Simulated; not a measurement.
Band-structure calculation, with input and output: TiAl3

System: TiAl3 (I4/mmm, 4 atoms in the cell).
Method: DFT PBEsol, scalar-relativistic, plane waves, PAW, no spin polarisation.

The structure derives from a Materials Project entry. Figures and captions count atoms from 1; the log counts them from 0 in places.

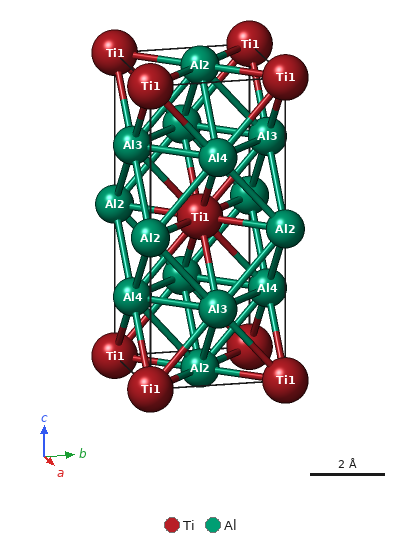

Figure 1. The structure as given in the input (ball-and-stick view of the cell 2 times as large as that of the calculation, set on its symmetry axes, seen slightly off an axis; atoms are numbered from 1 in the order of the input). An atom can appear more than once, as a periodic image.

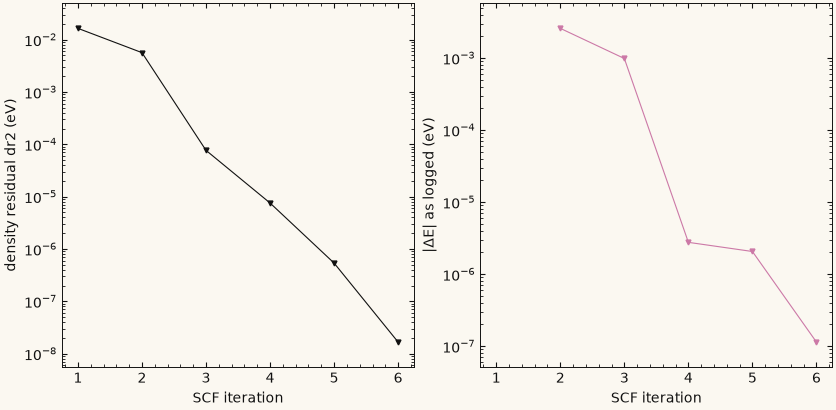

Figure 2. Convergence of the self-consistent field: density residual dr2 and size of the energy change against the SCF iteration. The residual falls at every step.

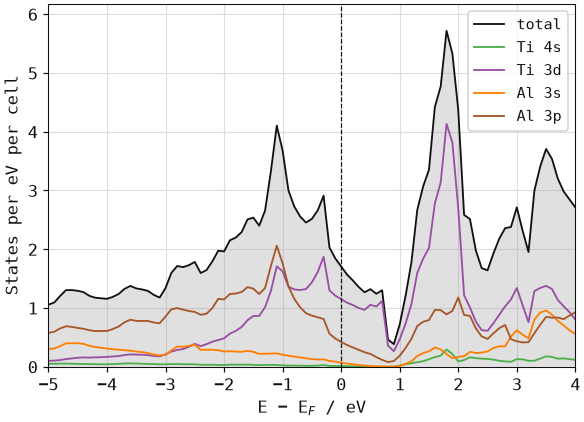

Figure 3. Density of states (projected on Löwdin-orthogonalised atomic shells), with energies from the Fermi level. There are states at the Fermi level: a metal at this level of theory.

The input that produced these results follows, with the program's output.

### Input file
```yaml
crystal:
  lattice:
    - [-1.9077740734, 1.9077740734, 4.276996808]
    - [1.9077740734, -1.9077740734, 4.276996808]
    - [1.9077740734, 1.9077740734, -4.276996808]
  atoms:
    - { symbol: Ti, position: [0.0, 0.0, 0.0] }
    - { symbol: Al, position: [0.5, 0.5, 0.0] }
    - { symbol: Al, position: [0.75, 0.25, 0.5] }
    - { symbol: Al, position: [0.25, 0.75, 0.5] }
basis:
  ecutwfc: 420
kpoints:
  mp_grid: { grid: [16, 16, 16] }
  band_path:
    path:
      - [[0.0, 0.0, 0.0], [0.0, 0.0, 0.5], [0.25, 0.25, 0.25], [0.0, 0.5, 0.0], [0.0, 0.0, 0.0], [0.5, 0.5, -0.5], [0.29974118, 0.70025882, -0.29974118]]
      - [[-0.29974118, 0.29974118, 0.29974118], [0.0, 0.0, 0.0]]
      - [[0.0, 0.0, 0.5], [-0.09948235, 0.09948235, 0.5]]
      - [[0.5, 0.5, -0.09948235], [0.5, 0.5, -0.5]]
    npoints: 14
hamiltonian:
  xc: pbesol
scf:
  occupations: { method: gaussian, width: 0.1 }
  n_extra_bands: 10
output:
  forces: true
  stress: true
  eigenvalues: true
  populations: true
  dos: { projected: true, de: 0.02, nscf_kmesh: { grid: [24, 24, 24] } }
  bader: true
```

Command:
```bash
dft run input.yaml --threads 1 --pin off --max-ram 2560MiB --backend cpu --events-out ev --progress --plain --runs-dir out
```

### Output
```
scf.n_extra_bands = 10 over 11 filled bands (N_el = 21.0): the run solves 21 bands
Engine: dft, x86_64-unknown-linux-gnu
Pseudopotentials: kind: paw
Pseudopotential: Ti, paw, valence charge 12, recommended cutoff 420 eV (normal), Ti.paw
Pseudopotential: Al, paw, valence charge 3, recommended cutoff 420 eV (normal), Al.paw
Functional definition: PBEsol
  exchange = pbesol_x
  correlation = pbesol_c
Crystal: 4 atoms, lattice volume = 62.266 Å³
Basis set: ecut = 420 eV, 1203 PW (Γ), exchange–correlation on 72×72×72 points (8 copies of the dense FFT grid, shifted against one another)
Bands: 21, of which v1, the nominal top of the filled ones, is band 11 counted from 1 (10 counted from 0)
Symmetry: 16 space group operations
Space group: I4/mmm (ITA 139), of the structure as read, at distance tolerance 4.0e-5 Å
k-points: 349 of 4096
Non-local potential: Ti, projectors of the file, l = 0: 3, l = 1: 2, l = 2: 3, l = 3: 1
Non-local potential: Al, projectors of the file, l = 0: 2, l = 1: 2, l = 2: 1
PAW form: soft (Blöchl's): semilocal exchange-correlation on the pseudo side does not see the compensation charge
PAW frozen core: Ti, regenerated for the run's functional, and the local potential with it (the file was generated under x = pbe(κ = 0.804, μ = 0.2195149727645171), c = pbe(β = 0.06672455060314922))
PAW frozen core: Al, regenerated for the run's functional, and the local potential with it (the file was generated under x = pbe(κ = 0.804, μ = 0.2195149727645171), c = pbe(β = 0.06672455060314922))
PAW one-centre angular grid: Ti, 590 points (default); XC on 64 Gauss nodes
PAW one-centre angular grid: Al, 110 points (default); XC on 64 Gauss nodes
Initial density: superposition of atomic densities (neutral atoms: chi_scale 0, normalization atom), corrected by the library's trained network
Initial wavefunctions: pseudopotential atomic-orbital guess
Functional: x = pbesol(κ = 0.804, μ = 0.12345679012345678), c = pbesol(β = 0.046)
SCF iter   1: F=—  HF=-4049.166197 eV  |F-HF|=—  |Δ(HF+E_count)|=         —  Δρ=4.99e-3  dr2=1.64e-2  ethr=1.77e-3  ⟨swp⟩=6.3  Hψ=41320  notcnv=0  defer=48
preconditioner: auto → Kerker (q_TF=auto, 2.276 Å⁻¹)  [metal: Δε(μ)=0.014 eV  Ē_g=8.018 eV  σ=0.100 eV  W_gap=0.08  n_scr=10 (ndim 8)  ℏωp=17.0 eV  f_vac=0.000  D(μ)=1.69/eV (n_scr^D=10)]
SCF iter   2: F=—  HF=-4049.163629 eV  |F-HF|=—  |Δ(HF+E_count)|=   2.57e-3  Δρ=2.75e-3  dr2=5.63e-3  ethr=7.82e-5  ⟨swp⟩=1.1  Hψ=10151  notcnv=0  defer=81
SCF iter   3: F=—  HF=-4049.162648 eV  |F-HF|=—  |Δ(HF+E_count)|=   9.81e-4  Δρ=3.16e-4  dr2=7.65e-5  ethr=2.68e-5  ⟨swp⟩=2.3  Hψ=8274  notcnv=0  defer=81
SCF iter   4: F=—  HF=-4049.162645 eV  |F-HF|=—  |Δ(HF+E_count)|=   2.76e-6  Δρ=8.66e-5  dr2=7.55e-6  ethr=3.64e-7  ⟨swp⟩=2.4  Hψ=9318  notcnv=0  defer=81
SCF iter   5: F=—  HF=-4049.162643 eV  |F-HF|=—  |Δ(HF+E_count)|=   2.06e-6  Δρ=2.17e-5  dr2=5.37e-7  ethr=3.60e-8  ⟨swp⟩=2.4  Hψ=8072  notcnv=0  defer=81
SCF iter   6: F=-4049.162643 eV  HF=-4049.162643 eV  |F-HF|=1.35e-8  |Δ(HF+E_count)|=   1.14e-7  Δρ=3.62e-6  dr2=1.66e-8  ethr=4.76e-10  ⟨swp⟩=7.6  Hψ=31798  notcnv=0
SCF 1 converged in 6 iterations: F = -4049.162643 eV  dr2 = 1.66e-8
  greatest PAW one-centre occupation: 0.999 electrons in one spin orbital (limit 2), on the Ti atom at site 0 (counted from 0), in its partial waves of l = 0
NSCF: frozen V_eff on 130 k-points
NSCF: frozen V_eff on 1063 k-points
SCF converged after 6 iterations
Free energy (F): -4049.162643 eV
Harris-Foulkes:  -4049.162643 eV  (|F-HF|=1.35e-8)
Internal energy: -4049.154091 eV  (E = F + TS)
E sigma→0 (E₀):  -4049.158367 eV
Entropy (-TS):   -0.008552 eV (-2.138 meV/atom)
Fermi energy:    9.677223 eV
--- Per-component energies (eV) ---
  E_band       = -149.298996
  E_kinetic    = 344.638075
  E_local      = -1186.801186  (includes V_loc(G=0)·N_el)
  E_nonlocal   = 41.856153
  E_hartree    = 522.493633
  E_xc         = -216.682473
  E_vxc        = -211.270563  (∫ρ·V_xc dr)
  E_paw        = -2387.820870  (= ΣΔE_a)
  E_vpaw       = -182.704348  (= ΣTr[D̂ρ^β])
  E_aug_tail   = 0.000104  (compensation charges beyond the density's cutoff)
  E_ewald      = -1167.034328
  E_core_change = 0.196801  (= ΣΔE_core)
  E_smearing   = -0.008552  (= −TS)
  E_closure    = -0.000000  (closes the sum)
  Σ components = -4049.162643   (vs F -4049.162643, Δ=0.00e0)
--- Forces (eV/Å), atoms counted from 1 ---
  atom   1  Ti     0.00000000    -0.00000000     0.00000000
  atom   2  Al     0.00000000    -0.00000000    -0.00000000
  atom   3  Al     0.00000000    -0.00000000     0.00000000
  atom   4  Al    -0.00000000     0.00000000    -0.00000000
  max |Σ_I F_I| component: 6.94e-18 eV/Å
--- Stress (GPa, compression-positive) ---
        0.002349       0.000000       0.000000
        0.000000       0.002349      -0.000000
        0.000000      -0.000000      -0.018576
  P = ⅓ Tr σ = -0.0046 GPa (-0.046 kbar)
--- Band table (eV; the first three rows and the last of 349) ---
  k-point 0: bands = ["-46.4955", "-22.9225", "-22.9225", "-22.8454", "-0.4617", "6.7970", "7.0410", "8.2395", "8.4429", "8.4429", "10.5243", "11.4402", "11.4402", "11.9005", "12.1845", "13.5280", "13.5410", "13.5410", "16.0401", "16.5284", "18.7478"]
  k-point 1: bands = ["-46.4954", "-22.9236", "-22.9234", "-22.8452", "-0.3795", "6.8668", "6.9898", "8.1519", "8.1888", "8.4420", "10.1393", "11.5291", "11.5663", "11.7634", "12.4194", "13.5056", "13.6851", "13.9320", "16.3563", "16.5445", "17.3952"]
  k-point 2: bands = ["-46.4951", "-22.9268", "-22.9262", "-22.8448", "-0.1346", "6.8488", "7.0644", "7.6197", "7.9360", "8.4373", "9.3697", "11.5994", "11.7205", "11.7233", "12.7570", "13.4402", "14.2888", "14.8379", "15.5428", "16.6696", "17.5919"]
  k-point 348: bands = ["-46.4954", "-22.9228", "-22.9228", "-22.8486", "1.1680", "2.0629", "7.6526", "8.7670", "8.7670", "9.4262", "10.3830", "10.3830", "10.6455", "12.7468", "14.4998", "15.8205", "15.8922", "16.0278", "16.0278", "17.5455", "17.5455"]
--- Löwdin populations: 4 sites ---
  site symbol       q [e]
     0     Ti     11.5324
     1     Al      3.0806
     2     Al      3.1193
     3     Al      3.1193
  spilling = 0.007063 (of n_electrons = 21.000000)
--- Bader charges: 4 sites ---
  site symbol  charge [e]  shift [e]
     0     Ti      0.7285     0.0009
     1     Al     -0.2165     0.0009
     2     Al     -0.2560     0.0000
     3     Al     -0.2560     0.0000
  estimated error of the sums over rays = 7.1e-4 e
```

### File bader_charges.tsv
```
# site	symbol	x_ang	y_ang	z_ang	partial_charge_e	electrons	volume_ang3	relative_density_drop	shared_charge_e	partial_wave_shift_e
# quadrature_error_electrons = 7.1e-4
0	Ti	0.0000	0.0000	0.0000	0.72853	21.27147	12.86	-	0.72853	0.00088
1	Al	0.0000	0.0000	4.2770	-0.21655	13.21655	16.32	-	-0.21655	0.00089
2	Al	0.0000	1.9078	2.1385	-0.25599	13.25599	16.54	-	-0.25599	0.00000
3	Al	1.9078	0.0000	2.1385	-0.25599	13.25599	16.54	-	-0.25599	0.00000
```

### File populations.tsv
```
# site	symbol	l	j	q
# orbitals = lowdin
# n_electrons = 21.000000
# spilling = 0.007063
0	Ti	0_3S	-	1.848423
0	Ti	0_4S	-	0.472146
0	Ti	1_3P	-	5.982648
0	Ti	2_3D	-	3.229151
1	Al	0_3S	-	0.963480
1	Al	1_3P	-	2.117166
2	Al	0_3S	-	0.820180
2	Al	1_3P	-	2.299154
3	Al	0_3S	-	0.820180
3	Al	1_3P	-	2.299154
```

### Summary

| quantity | value |
| --- | --- |
| outcome | converged |
| space group (tolerance 0.01 Å) | I4/mmm (139) |
| electrons treated | 21 |
| free energy | −4049.1626 eV |
| Fermi energy | 9.677 eV |
| gap on the k-point mesh | none (metallic) |
| pressure | 0.00 GPa |
| largest force (length of the vector) | under 0.001 eV/Å |
| hardware | 1 thread of Intel Xeon @ 2.50GHz (Skylake/Cascade Lake), 189 GiB of memory available, shared host |
| wall time | 3 min |
| peak memory | 1 GiB |
